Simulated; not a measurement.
Input of the run:

```
crystal:
  lattice:
    - [6.2826882799, 0.0, 0.0]
    - [0.0, 6.2826882799, 0.0]
    - [0.0, 0.0, 20.4425314868]
  atoms:
    - { symbol: Mn, position: [0.25, 0.25, 0.391340965], spin: 4.44 }
    - { symbol: Mn, position: [0.25, 0.75, 0.391340965], spin: 4.44 }
    - { symbol: Mn, position: [0.75, 0.25, 0.391340965], spin: 4.44 }
    - { symbol: Mn, position: [0.75, 0.75, 0.391340965], spin: 4.44 }
    - { symbol: O, position: [0.5, 0.5, 0.391340965], spin: 0.25 }
    - { symbol: O, position: [0.5, 0.0, 0.391340965], spin: 0.25 }
    - { symbol: O, position: [0.0, 0.5, 0.391340965], spin: 0.25 }
    - { symbol: O, position: [0.0, 0.0, 0.391340965], spin: 0.25 }
    - { symbol: Mn, position: [0.5, 0.5, 0.5], spin: 4.44 }
    - { symbol: Mn, position: [0.5, 0.0, 0.5], spin: 4.44 }
    - { symbol: Mn, position: [0.0, 0.5, 0.5], spin: 4.44 }
    - { symbol: Mn, position: [0.0, 0.0, 0.5], spin: 4.44 }
    - { symbol: O, position: [0.75, 0.75, 0.5], spin: 0.25 }
    - { symbol: O, position: [0.75, 0.25, 0.5], spin: 0.25 }
    - { symbol: O, position: [0.25, 0.75, 0.5], spin: 0.25 }
    - { symbol: O, position: [0.25, 0.25, 0.5], spin: 0.25 }
    - { symbol: Mn, position: [0.75, 0.75, 0.608659035], spin: 4.44 }
    - { symbol: Mn, position: [0.75, 0.25, 0.608659035], spin: 4.44 }
    - { symbol: Mn, position: [0.25, 0.75, 0.608659035], spin: 4.44 }
    - { symbol: Mn, position: [0.25, 0.25, 0.608659035], spin: 4.44 }
    - { symbol: O, position: [0.0, 0.0, 0.608659035], spin: 0.25 }
    - { symbol: O, position: [0.0, 0.5, 0.608659035], spin: 0.25 }
    - { symbol: O, position: [0.5, 0.0, 0.608659035], spin: 0.25 }
    - { symbol: O, position: [0.5, 0.5, 0.608659035], spin: 0.25 }
basis:
  ecutwfc: 420
kpoints:
  mp_grid: { grid: [3, 3, 1] }
hamiltonian:
  xc: pbe
scf:
  occupations: { method: gaussian, width: 0.1 }
output:
  forces: true
  eigenvalues: true
  populations: true
  write_density: true
  write_potential: true
  elf: true
  volumetric_format: npy
magnetization:
  spin_polarized: true
relax:
  adjacent_minimum: "off"
  f_tol: 0.03
  max_steps: 70
  constraints: [{ sites: [0, 1, 2, 3, 4, 5, 6, 7] }]
efield:
  axis: 3
  dipole_correction: true
  ramp_width: 0.04
```

Run as:
```bash
dft run input.yaml --threads 4 --pin off --max-ram 10240MiB --backend cpu --events-out ev --progress --plain --runs-dir out
```

What does the potential across the slab give for the work function?

The work function is 3.05 eV on the top face and 3.02 eV on the bottom face. The two vacuum levels nearly agree, so the slab has next to no dipole along its normal. The outermost atoms are 4.5 Å apart, which leaves 16.0 Å of vacuum in a cell 20.4 Å high.

The run may have settled in a state above the lowest, so this need not be the ground state.

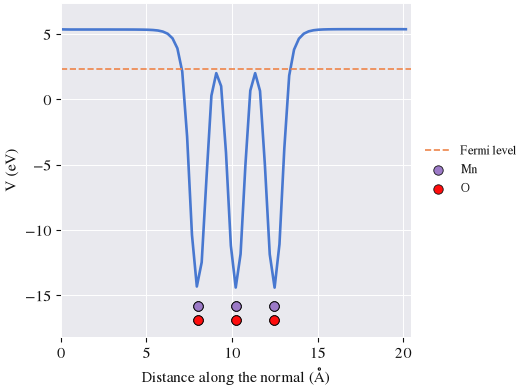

Plane-averaged electrostatic potential energy of an electron across the slab; circles at the bottom mark the heights of the atoms (positions after relaxation).

The PBE relaxation behind this (24 atoms in its input) took 48 s of wall time on 4 threads of Intel Xeon 6975P-C (Granite Rapids), with a peak memory of 3.2 GiB. The host was shared, and the program was a development build.
